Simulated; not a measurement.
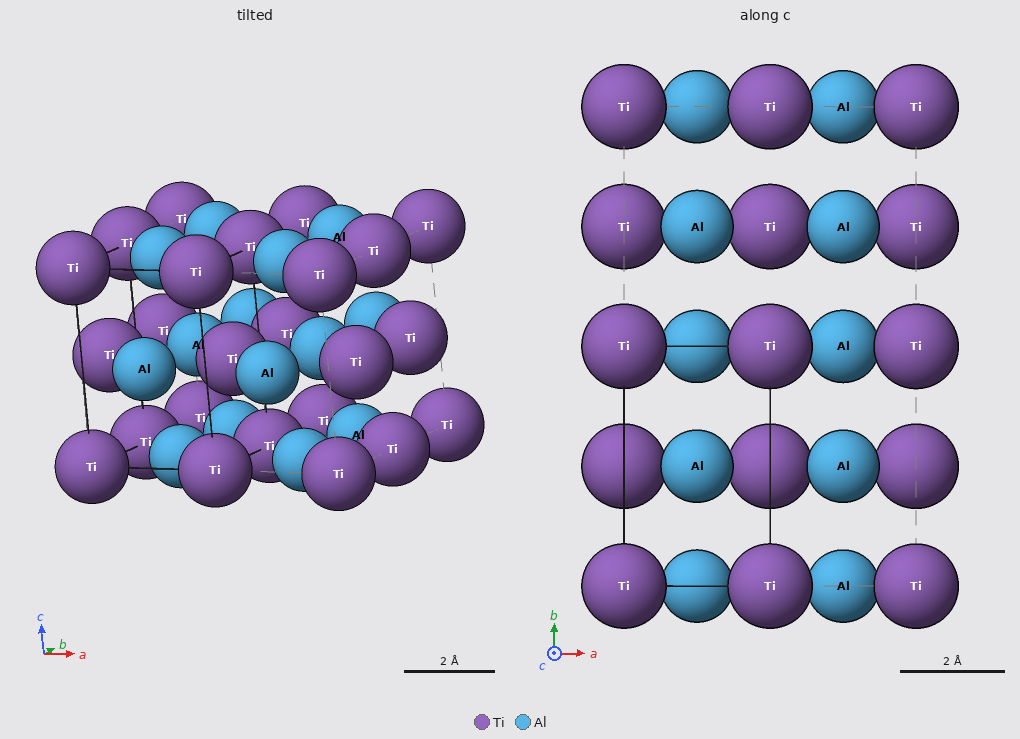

View slightly off an axis and along the c axis, drawn as a spheres-only model. A block of 2×2×1 cells is shown, with one unit cell in solid outline. Cell: a = 2.828 Å, b = 4.952 Å, c = 4.952 Å, α = 110.45°, β = 90.01°, γ = 90.01°.

- Formula: TiAl.
- Within 0.01 Å the space group is P4/mmm (No. 123), primitive tetragonal: CuAu (L1₀) type.
- Atoms per cell: 4 (2 Ti, 2 Al).
- The neighbours of Ti are eight Al and four Ti in a cuboctahedral arrangement (about 2.9 Å to Al, 2.8 Å to Ti). Al is coordinated by eight Ti and four Al in a cuboctahedral arrangement (about 2.9 Å to Ti, 2.8 Å to Al).

Its origin is a structure as deposited in the Crystallography Open Database. Atoms and cell were optimised with DFT PBE, scalar-relativistic, plane waves, PAW.

The PBE cell relaxation behind this (4 atoms in its input) took 9.5 min of wall time on one thread of Intel Xeon at 2.5 GHz (Skylake/Cascade Lake), with a peak memory of 0.79 GiB. The host was shared with other jobs. The program was a development build.
